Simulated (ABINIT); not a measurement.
Geometry relaxation of ZrS (part 1 of 3)

System: ZrS (Fm-3m, 2 atoms in the cell).
Method: Kohn-Sham DFT of a periodic cell, LDA, PseudoDojo NC SR LDA v0.4.1 standard, no spin polarisation (ABINIT 10.8.3).

The structure derives from an entry of the Crystallography Open Database.

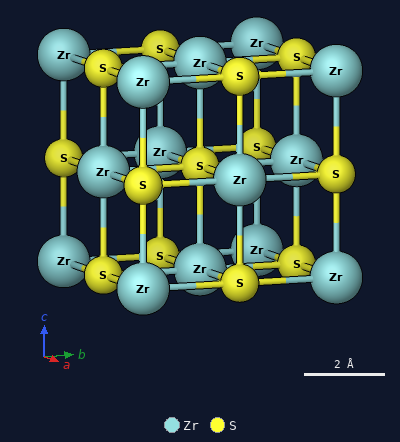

Figure 1. The structure as given in the input (ball-and-stick view of the cell 4 times as large as that of the calculation, set on its symmetry axes, seen slightly off an axis). An atom can appear more than once, as a periodic image. Near neighbours in the periodic cell (some may lie outside the picture): Zr has 6 S at 2.62 Å; S has 6 Zr at 2.62 Å.

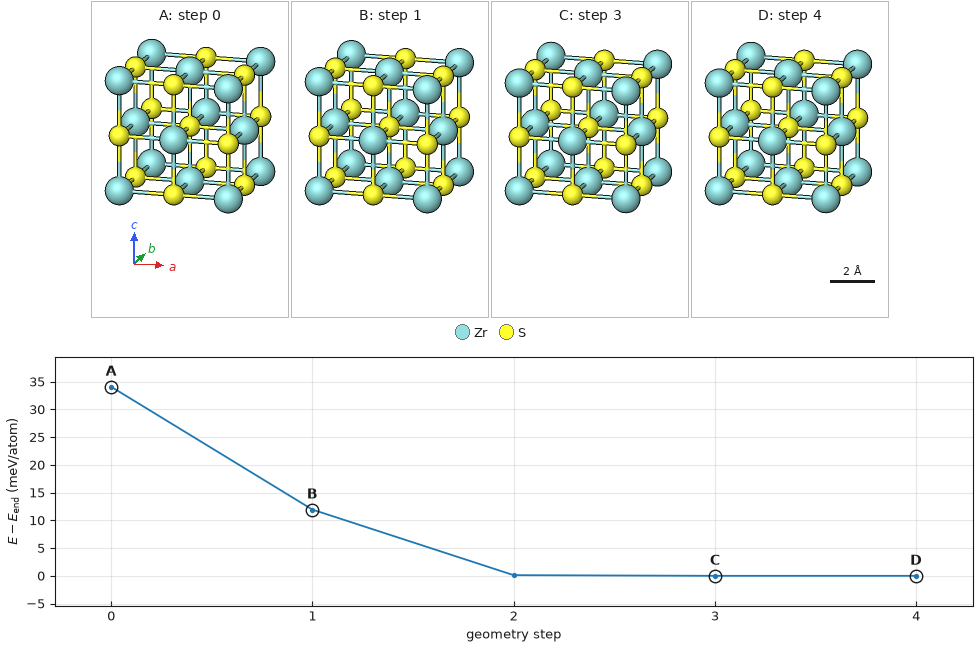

Figure 2. Frames of the relaxation (ball-and-stick view of the cell 4 times as large as that of the calculation, set on its symmetry axes, seen slightly off an axis) above the curves, on which the letters mark them (steps are counted from 0).

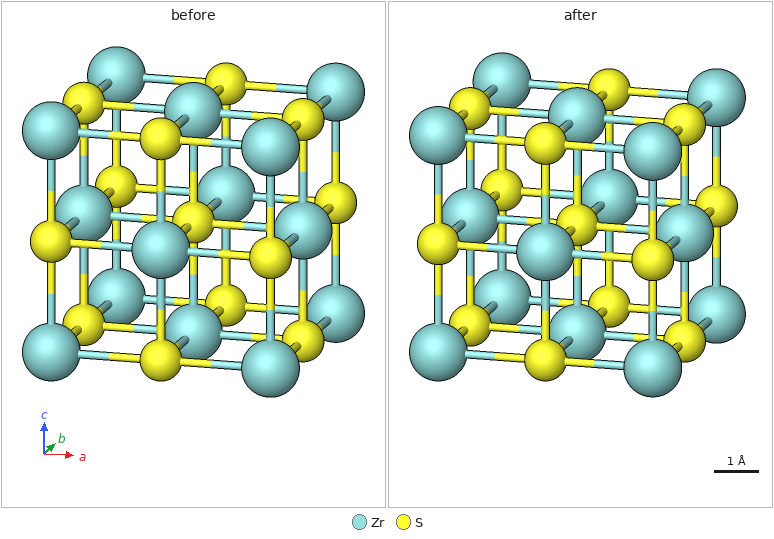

Figure 3. Before (left) and after (right) the relaxation, at one scale (ball-and-stick view of the cell 4 times as large as that of the calculation, set on its symmetry axes, seen slightly off an axis). The atoms keep their places relative to the cell (all moves are under 0.005 Å). The drawn cell changes as follows: a = b = c 5.250 → 5.136 Å (−2.2 %); the volume changes by −6.4 %. Distances before and after: Zr1–S2 2.625 → 2.568 Å. The space group stays Fm-3m (No. 225). After 4 geometry steps the energy has fallen by 34.1 meV per atom. All forces vanish by symmetry, so only the cell relaxes. (Atoms are counted from 1 in the order of the input.)

The input and output of the run follow.

### Input
```
# Pseudopotentials
pp_dirpath "./"
pseudos "Zr.upf, S.upf"

# Structure
acell 3*1.0 Angstrom
rprim
     0.0000000000     2.6250000000     2.6250000000
     2.6250000000     0.0000000000     2.6250000000
     2.6250000000     2.6250000000     0.0000000000
ntypat 2
znucl 40 16
natom 2
typat 1 2
chkprim 0
chksymtnons 0
tolsym 1.0e-6
xred
            0.0            0.0            0.0
            1/2            1/2            1/2

# Plane-wave basis
ecut 35.0
ecutsm 0.5

# k points
kptopt 1
ngkpt 7 7 7
nshiftk 1
shiftk 0.0 0.0 0.0

# Exchange and correlation
ixc 7

# Bands and occupations
nband 13
occopt 3
tsmear 0.00183747

# SCF cycle
nstep 80
tolvrs 1.0e-12

# Output
iomode 3
prteig 0
prtebands 0
prtwf 0
prtden 0

# Relaxation
ionmov 2
optcell 2
ntime 50
tolmxf 2.0e-5
dilatmx 1.08
```

Launched with:
```bash
abinit run.abi > log 2>&1
```

### The program's output
```
.Version 10.8.3 of ABINIT
 Symmetries : space group Fm -3 m (#225); Bravais cF (face-center cubic)
================================================================================
 Values of the parameters that define the memory need of the present run
     intxc =       0    ionmov =       2      iscf =       7    lmnmax =       6
     lnmax =       6     mgfft =      45  mpssoang =       3    mqgrid =    3001
     natom =       2  nloc_mem =       1    nspden =       1   nspinor =       1
    nsppol =       1      nsym =      48    n1xccc =    2501    ntypat =       2
    occopt =       3   xclevel =       1
       mpw =        3064          nfft =       91125          nkpt =          20
================================================================================
================================================================================

--------------------------------------------------------------------------------
------------- Echo of variables that govern the present computation ------------
--------------------------------------------------------------------------------
 -outvars: echo values of preprocessed input variables --------
            acell      1.8897261259E+00  1.8897261259E+00  1.8897261259E+00 Bohr
              amu      9.12240000E+01  3.20660000E+01
          chkprim           0
      chksymtnons           0
          dilatmx      1.08000000E+00
             ecut      3.50000000E+01 Hartree
           ecutsm      5.00000000E-01 Hartree
           ionmov           2
              ixc           7
         kptrlatt        7    0    0      0    7    0      0    0    7
          kptrlen      4.91067523E+01
            natom           2
            nband          13
            ngfft          45      45      45
             nkpt          20
            nstep          80
             nsym          48
            ntime          50
           ntypat           2
           occopt           3
          optcell           2
           prtden           0
        prtebands           0
           prteig           0
            prtwf           0
            rprim      0.0000000000E+00  2.6250000000E+00  2.6250000000E+00
                       2.6250000000E+00  0.0000000000E+00  2.6250000000E+00
                       2.6250000000E+00  2.6250000000E+00  0.0000000000E+00
          spgroup         225
           tolmxf      2.00000000E-05
           tolsym      1.00000000E-06
           tolvrs      1.00000000E-12
           tsmear      1.83747000E-03 Hartree
            typat      1  2
           xangst      0.0000000000E+00  0.0000000000E+00  0.0000000000E+00
                       2.6250000000E+00  2.6250000000E+00  2.6250000000E+00
            xcart      0.0000000000E+00  0.0000000000E+00  0.0000000000E+00
                       4.9605310805E+00  4.9605310805E+00  4.9605310805E+00
             xred      0.0000000000E+00  0.0000000000E+00  0.0000000000E+00
                       5.0000000000E-01  5.0000000000E-01  5.0000000000E-01
            znucl       40.00000   16.00000

================================================================================

 chkinp: Checking input parameters for consistency.

================================================================================
== DATASET  1 ==================================================================

--- !DatasetInfo
iteration_state: {dtset: 1, }
dimensions: {natom: 2, nkpt: 20, mband: 13, nsppol: 1, nspinor: 1, nspden: 1, mpw: 3064, }
cutoff_energies: {ecut:  35.0, pawecutdg:  -1.0, }
electrons: {nelect:   1.80000000E+01, charge:   0.00000000E+00, occopt:   3.00000000E+00, tsmear:   1.83747000E-03, }
meta: {optdriver: 0, ionmov: 2, optcell: 2, iscf: 7, paral_kgb: 0, }
...

 Exchange-correlation functional for the present dataset will be:
  LDA: Perdew-Wang 92 LSD fit to Ceperley-Alder data - ixc=7
  J.P.Perdew and Y.Wang, PRB 45, 13244 (1992)

 Real(R)+Recip(G) space primitive vectors, cartesian coordinates (Bohr,Bohr^-1):
 R(1)=  0.0000000  4.9605311  4.9605311  G(1)= -0.1007957  0.1007957  0.1007957
 R(2)=  4.9605311  0.0000000  4.9605311  G(2)=  0.1007957 -0.1007957  0.1007957
 R(3)=  4.9605311  4.9605311  0.0000000  G(3)=  0.1007957  0.1007957 -0.1007957
 Unit cell volume ucvol=  2.4412627E+02 bohr^3
 Angles (23,13,12)=  6.00000000E+01  6.00000000E+01  6.00000000E+01 degrees

 getcut: wavevector=  0.0000  0.0000  0.0000  ngfft=  45  45  45
         ecut(hartree)=     40.824   => boxcut(ratio)=   2.18065

--- Pseudopotential description ------------------------------------------------
- pspini: atom type   1  psp file is ./Zr.upf
  40.00000  12.00000  180309                  znucl, zion, pspdat
12 -1012 2 -1 1584                            pspcod,pspxc,lmax,lloc,mmax
     nproj     2     2     2

- pspini: atom type   2  psp file is ./S.upf
  16.00000   6.00000  180309                  znucl, zion, pspdat
12 -1012 2 -1 1132                            pspcod,pspxc,lmax,lloc,mmax
     nproj     2     2     2

   4.95389241E+02                                ecore*ucvol(ha*bohr**3)
--------------------------------------------------------------------------------

================================================================================

=== [ionmov= 2] Broyden-Fletcher-Goldfarb-Shanno method (forces)
================================================================================

--- Iteration: ( 1/50) Internal Cycle: (1/1)
--------------------------------------------------------------------------------

---SELF-CONSISTENT-FIELD CONVERGENCE--------------------------------------------

--- !BeginCycle
iteration_state: {dtset: 1, itime: 1, icycle: 1, }
solver: {iscf: 7, nstep: 80, nline: 4, wfoptalg: 0, }
tolerances: {tolvrs: 1.00E-12, }
...

     iter   Etot(hartree)      deltaE(h)  residm     vres2
 ETOT  1  -61.821141519037    -6.182E+01 9.731E-02 1.397E+02
 ETOT  2  -61.848937970276    -2.780E-02 2.133E-02 8.625E+01
 ETOT  3  -61.857321962005    -8.384E-03 1.597E-03 8.603E-02
 ETOT  4  -61.857335603954    -1.364E-05 9.645E-04 1.744E-03
 ETOT  5  -61.857335778699    -1.747E-07 2.845E-04 9.303E-05
 ETOT  6  -61.857335787726    -9.027E-09 2.047E-04 3.969E-08
 ETOT  7  -61.857335787747    -2.181E-11 5.881E-05 1.373E-08
 ETOT  8  -61.857335787746     1.400E-12 8.357E-05 3.305E-10
 ETOT  9  -61.857335787746    -1.847E-13 3.179E-05 8.273E-12
 ETOT 10  -61.857335787749    -3.126E-12 6.352E-05 5.733E-14

 At SCF step   10       vres2   =  5.73E-14 < tolvrs=  1.00E-12 =>converged.

 Cartesian components of stress tensor (hartree/bohr^3)
  sigma(1 1)=  3.02619461E-04  sigma(3 2)=  0.00000000E+00
  sigma(2 2)=  3.02619461E-04  sigma(3 1)=  0.00000000E+00
  sigma(3 3)=  3.02619461E-04  sigma(2 1)=  0.00000000E+00

--- !ResultsGS
iteration_state: {dtset: 1, itime: 1, icycle: 1, }
comment   : Summary of ground state results
lattice_vectors:
- [  0.0000000,   4.9605311,   4.9605311, ]
- [  4.9605311,   0.0000000,   4.9605311, ]
- [  4.9605311,   4.9605311,   0.0000000, ]
lattice_lengths: [   7.01525,    7.01525,    7.01525, ]
lattice_angles: [ 60.000,  60.000,  60.000, ] # degrees, (23, 13, 12)
lattice_volume:   2.4412627E+02
convergence: {deltae: -3.126E-12, res2:  5.733E-14, residm:  6.352E-05, diffor: null, }
etotal    :  -6.18573358E+01
entropy   :   0.00000000E+00
fermie    :   4.15859856E-01
cartesian_stress_tensor: # hartree/bohr^3
- [  3.02619461E-04,   0.00000000E+00,   0.00000000E+00, ]
- [  0.00000000E+00,   3.02619461E-04,   0.00000000E+00, ]
- [  0.00000000E+00,   0.00000000E+00,   3.02619461E-04, ]
pressure_GPa:  -8.9034E+00
xred      :
- [  0.0000E+00,   0.0000E+00,   0.0000E+00, Zr]
- [  5.0000E-01,   5.0000E-01,   5.0000E-01,  S]
cartesian_forces: # hartree/bohr
- [ -0.00000000E+00,  -0.00000000E+00,  -0.00000000E+00, ]
- [ -0.00000000E+00,  -0.00000000E+00,  -0.00000000E+00, ]
force_length_stats: {min:   0.00000000E+00, max:   0.00000000E+00, mean:   0.00000000E+00, }
...

 Integrated electronic density in atomic spheres:
 ------------------------------------------------
 Atom  Sphere_radius  Integrated_density
    1        2.00000          8.41501839
    2        2.00000          4.03738410

---OUTPUT-----------------------------------------------------------------------

 Cartesian coordinates (xcart) [bohr]
  0.00000000000000E+00  0.00000000000000E+00  0.00000000000000E+00
  4.96053108050793E+00  4.96053108050793E+00  4.96053108050793E+00
 Reduced coordinates (xred)
  0.00000000000000E+00  0.00000000000000E+00  0.00000000000000E+00
  5.00000000000000E-01  5.00000000000000E-01  5.00000000000000E-01
 Cartesian forces (fcart) [Ha/bohr]; max,rms= 0.00000E+00 0.00000E+00 (free atoms)
 -0.00000000000000E+00 -0.00000000000000E+00 -0.00000000000000E+00
 -0.00000000000000E+00 -0.00000000000000E+00 -0.00000000000000E+00
 Gradient of E wrt nuclear positions in reduced coordinates (gred)
  0.00000000000000E+00  0.00000000000000E+00  0.00000000000000E+00
  0.00000000000000E+00  0.00000000000000E+00  0.00000000000000E+00
 Scale of Primitive Cell (acell) [bohr]
  1.88972612590778E+00  1.88972612590778E+00  1.88972612590778E+00
 Real space primitive translations (rprimd) [bohr]
  0.00000000000000E+00  4.96053108050793E+00  4.96053108050793E+00
  4.96053108050793E+00  0.00000000000000E+00  4.96053108050793E+00
  4.96053108050793E+00  4.96053108050793E+00  0.00000000000000E+00
 Unitary Cell Volume (ucvol) [Bohr^3]=  2.44126272975347E+02
 Angles (23,13,12)= [degrees]
  6.00000000000000E+01  6.00000000000000E+01  6.00000000000000E+01
 Lengths [Bohr]
  7.01525033062758E+00  7.01525033062758E+00  7.01525033062758E+00
 Stress tensor in cartesian coordinates (strten) [Ha/bohr^3]
  3.02619460737136E-04  0.00000000000000E+00  0.00000000000000E+00
  0.00000000000000E+00  3.02619460737142E-04  0.00000000000000E+00
  0.00000000000000E+00  0.00000000000000E+00  3.02619460737138E-04
 Total energy (etotal) [Ha]= -6.18573357877493E+01

--- Iteration: ( 2/50) Internal Cycle: (1/1)
--------------------------------------------------------------------------------

---SELF-CONSISTENT-FIELD CONVERGENCE--------------------------------------------

--- !BeginCycle
iteration_state: {dtset: 1, itime: 2, icycle: 1, }
solver: {iscf: 7, nstep: 80, nline: 4, wfoptalg: 0, }
tolerances: {tolvrs: 1.00E-12, }
...

     iter   Etot(hartree)      deltaE(h)  residm     vres2
 ETOT  1  -61.854214906614    -6.185E+01 5.800E-04 5.347E+01
 ETOT  2  -61.857155335702    -2.940E-03 1.534E-04 1.912E+01
 ETOT  3  -61.858948645699    -1.793E-03 1.243E-04 1.532E-01
 ETOT  4  -61.858962843810    -1.420E-05 3.783E-05 2.051E-03
 ETOT  5  -61.858962986937    -1.431E-07 4.103E-05 1.639E-05
 ETOT  6  -61.858962988007    -1.070E-09 1.826E-05 4.178E-07
 ETOT  7  -61.858962988045    -3.817E-11 2.533E-05 3.380E-09
 ETOT  8  -61.858962988044     1.108E-12 1.215E-05 1.835E-11
 ETOT  9  -61.858962988047    -2.323E-12 1.656E-05 6.972E-14

 At SCF step    9       vres2   =  6.97E-14 < tolvrs=  1.00E-12 =>converged.

 Cartesian components of stress tensor (hartree/bohr^3)
  sigma(1 1)=  1.88300042E-04  sigma(3 2)=  0.00000000E+00
  sigma(2 2)=  1.88300042E-04  sigma(3 1)=  0.00000000E+00
  sigma(3 3)=  1.88300042E-04  sigma(2 1)=  0.00000000E+00

--- !ResultsGS
iteration_state: {dtset: 1, itime: 2, icycle: 1, }
comment   : Summary of ground state results
lattice_vectors:
- [  0.0000000,   4.9154965,   4.9154965, ]
- [  4.9154965,   0.0000000,   4.9154965, ]
- [  4.9154965,   4.9154965,   0.0000000, ]
lattice_lengths: [   6.95156,    6.95156,    6.95156, ]
lattice_angles: [ 60.000,  60.000,  60.000, ] # degrees, (23, 13, 12)
lattice_volume:   2.3753749E+02
convergence: {deltae: -2.323E-12, res2:  6.972E-14, residm:  1.656E-05, diffor: null, }
etotal    :  -6.18589630E+01
entropy   :   0.00000000E+00
fermie    :   4.29338996E-01
cartesian_stress_tensor: # hartree/bohr^3
- [  1.88300042E-04,   0.00000000E+00,   0.00000000E+00, ]
- [  0.00000000E+00,   1.88300042E-04,   0.00000000E+00, ]
- [  0.00000000E+00,   0.00000000E+00,   1.88300042E-04, ]
pressure_GPa:  -5.5400E+00
xred      :
- [  0.0000E+00,   0.0000E+00,   0.0000E+00, Zr]
- [  5.0000E-01,   5.0000E-01,   5.0000E-01,  S]
cartesian_forces: # hartree/bohr
- [ -0.00000000E+00,  -0.00000000E+00,  -0.00000000E+00, ]
- [ -0.00000000E+00,  -0.00000000E+00,  -0.00000000E+00, ]
force_length_stats: {min:   0.00000000E+00, max:   0.00000000E+00, mean:   0.00000000E+00, }
...

 Integrated electronic density in atomic spheres:
 ------------------------------------------------
 Atom  Sphere_radius  Integrated_density
    1        2.00000          8.42287316
    2        2.00000          4.02975891

---OUTPUT-----------------------------------------------------------------------
```

The LDA cell relaxation behind this (2 atoms in its input) took 1.7 min (wall time) on one thread of Arm Neoverse V2. The host was shared with other jobs, which can slow a run.
